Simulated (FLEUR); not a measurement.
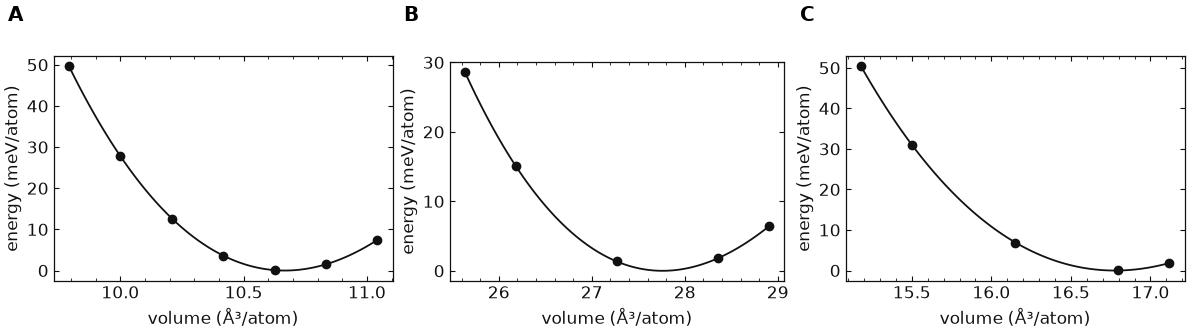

Each panel shows the energy against volume for one of these solids: AlN, F-43m (No. 216); ScF₃, Pm-3m (No. 221); SnSe, Fm-3m (No. 225).

Method: all-electron LAPW DFT, no spin polarisation; energies at scaled volumes of the given cell, shape and fractions fixed, counted from the fit's minimum, third-order Birch-Murnaghan fit (FLEUR MaX-R8.1 (patched build s14)). Level: PBE.

Question: Which panel belongs to which solid?

Answer: A is AlN (energy from 0.12 meV/atom to 49.62 meV/atom, V0 10.67 Å³/atom, B0 192 GPa); B is SnSe (energy from 1.37 meV/atom to 28.65 meV/atom, V0 27.76 Å³/atom, B0 47.5 GPa); C is ScF₃ (energy from 0.05 meV/atom to 50.36 meV/atom, V0 16.78 Å³/atom, B0 88.6 GPa).
